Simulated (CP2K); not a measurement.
## Energy of NbIr along an even scaling of the cell

System: NbIr (2 atoms in the cell).
Method: Kohn-Sham DFT of a periodic cell, PBE, GTH-PBE with UZH-TZVP basis, no spin polarisation (CP2K 2026.2).

The 6 runs differ only in the geometry, by an even scaling of the cell at fixed fractional positions. The structure derives from an entry of the Crystallography Open Database.

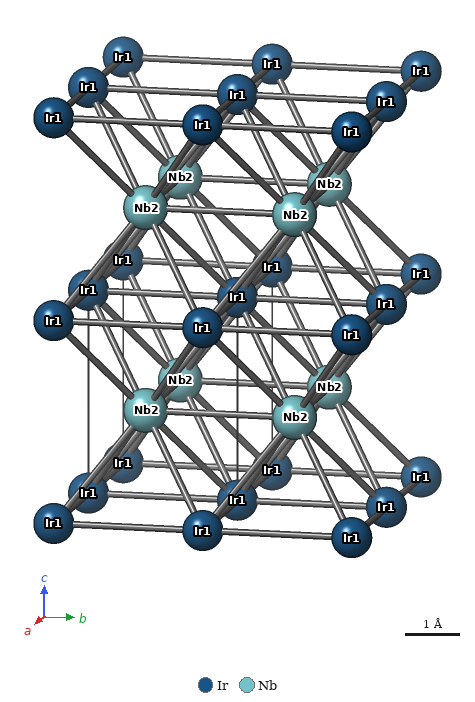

Figure 1. The structure of run 4 (ball-and-stick view of the cell of the calculation, repeated 2 × 2 × 2, seen slightly off an axis; atoms are numbered from 1 in the order of the input).

**Input of run 4**
```
&GLOBAL
  PROJECT nbir_eos
  RUN_TYPE ENERGY_FORCE
  PRINT_LEVEL LOW
&END GLOBAL
&FORCE_EVAL
  METHOD QS
  STRESS_TENSOR ANALYTICAL
  &DFT
    BASIS_SET_FILE_NAME BASIS_MOLOPT_UZH
    POTENTIAL_FILE_NAME POTENTIAL_UZH
    WFN_RESTART_FILE_NAME previous-RESTART.kp
    &MGRID
      CUTOFF 450
      REL_CUTOFF 60
      NGRIDS 5
    &END MGRID
    &QS
      METHOD GPW
      EPS_DEFAULT 1.0E-10
    &END QS
    &KPOINTS
      SCHEME MONKHORST-PACK 9 9 7
      GAMMA_CENTERED T
      SYMMETRY T
      SYMMETRY_BACKEND SPGLIB
    &END KPOINTS
    &SCF
      SCF_GUESS RESTART
      EPS_SCF 1.0E-6
      MAX_SCF 100
      ADDED_MOS 16
      CHOLESKY OFF
      EPS_EIGVAL 1.0E-7
      &DIAGONALIZATION ON
        ALGORITHM STANDARD
      &END DIAGONALIZATION
      &MIXING ON
        METHOD BROYDEN_MIXING
        ALPHA 0.4
        BETA 1.5
        NBUFFER 8
      &END MIXING
      &SMEAR ON
        METHOD FERMI_DIRAC
        ELECTRONIC_TEMPERATURE [K] 580.226
      &END SMEAR
    &END SCF
    &XC
      &XC_FUNCTIONAL PBE
      &END XC_FUNCTIONAL
    &END XC
    &PRINT
      &KPOINTS ON
      &END KPOINTS
      &MULLIKEN ON
      &END MULLIKEN
      &MO ON
        ENERGIES T
        OCCUPATION_NUMBERS T
        &EACH
          QS_SCF 0
        &END EACH
        ADD_LAST NUMERIC
      &END MO
    &END PRINT
  &END DFT
  &SUBSYS
    &CELL
      ABC 2.8692244582 2.8692244582 3.8865702816
      ALPHA_BETA_GAMMA 90.0000000000 90.0000000000 90.0000000000
      PERIODIC XYZ
    &END CELL
    &COORD
      Ir  0.0000000000 0.0000000000 0.0000000000
      Nb  1.4346122291 1.4346122291 1.9432851408
    &END COORD
    &KIND Ir
      BASIS_SET TZVP-MOLOPT-PBE-GTH-q17
      POTENTIAL GTH-PBE-q17
    &END KIND
    &KIND Nb
      BASIS_SET TZVP-MOLOPT-PBE-GTH-q13
      POTENTIAL GTH-PBE-q13
    &END KIND
    &PRINT
      &ATOMIC_COORDINATES ON
      &END ATOMIC_COORDINATES
      &CELL ON
      &END CELL
    &END PRINT
  &END SUBSYS
  &PRINT
    &FORCES ON
    &END FORCES
    &STRESS_TENSOR ON
    &END STRESS_TENSOR
  &END PRINT
&END FORCE_EVAL
```

Command:
```bash
OMP_NUM_THREADS=2 cp2k.psmp -i nbir_eos.inp -o nbir_eos.out
```

Lattice vectors (Å) and fractional positions of run 4:
```
   2.869224    0.000000    0.000000
   0.000000    2.869224    0.000000
   0.000000    0.000000    3.886570
Ir  0.000000  0.000000  0.000000
Nb  0.500000  0.500000  0.500000
```

Run 2 differs from it as follows:
```diff
-      ABC 2.8692244582 2.8692244582 3.8865702816
+      ABC 2.8118245041 2.8118245041 3.8088179276
-      Nb  1.4346122291 1.4346122291 1.9432851408
+      Nb  1.4059122521 1.4059122521 1.9044089638
```

**Results, with one run withheld**

```tsv
run	volume per atom (Å³)	free energy per atom, from the lowest run given (meV)	pressure (GPa)
1	14.743	107.81	27.64
2	15.057	?	?
3	15.371	28.62	13.31
4	15.998	0.00	1.72
5	16.312	1.55	−3.21
6	16.625	12.26	−7.65
```

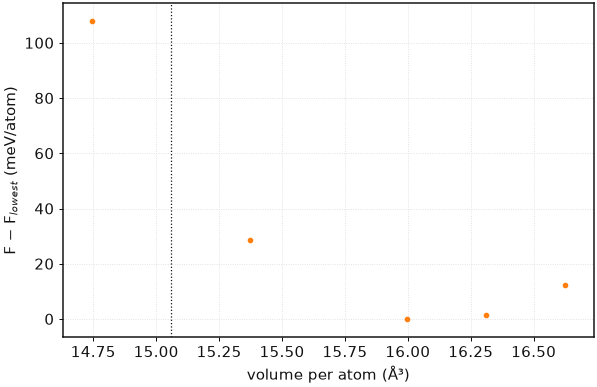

Figure 2. Free energy per atom of the runs given; the dotted line marks run 2.

Fit the runs given and predict run 2.

A cubic polynomial in V^(−2/3) (the Birch–Murnaghan form), fitted to the 5 runs given, misses them by under 0.01 meV per atom. With x = V^(−2/3) − 0.15891 Å⁻², it reads F = 4.6699 + 4997 x + 1.1948e+06 x² + 1.2935e+06 x³ (meV per atom). At run 2 it gives 61.21 meV per atom, and the run itself gives 61.22. The slope of the fit gives a pressure −dF/dV of 20.08 GPa there, and the run prints 20.09 GPa. The fit has its minimum at 16.104 Å³ per atom, where V d²F/dV² gives 258 GPa. Cell shape and fractional positions are held, so this is the stiffness under even scaling; the relaxed bulk modulus wasn't computed.

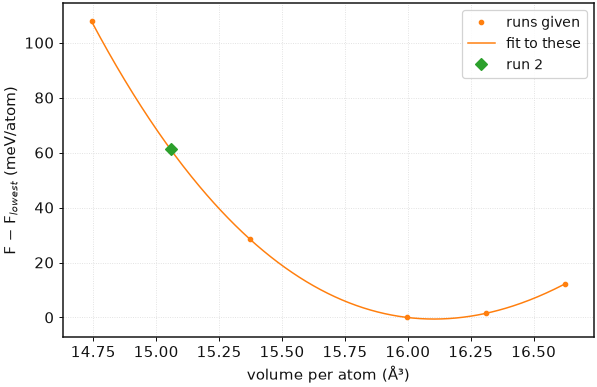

Figure 3. The fit and the withheld run.

**Some lines of the output (run 2)**
```
[...]
 CELL| Volume [angstrom^3]:                                            30.113874
 CELL_REF| Volume [angstrom^3]:                                        30.113874
                        Smear method:                                FERMI_DIRAC
  Step     Update method      Time    Convergence         Total energy    Change
  Fermi energy:                                                 0.63329914815785
  Total energy:                                              -161.82983832100146
  Total energy (extrapolated to T->0):                       -161.82955455255777
 MO| E(Fermi):            0.633299 a.u.         17.232946 eV
```

Notes: Spin–orbit coupling is left out, which matters for Ir.

Run times: 6 timed runs behind this (PBE single point; inputs of 2 atoms) took 66 s to 1.8 min of wall time each (median 74 s), on 2 threads of Arm Neoverse V1. The hosts were shared with other jobs, which can slow a run.
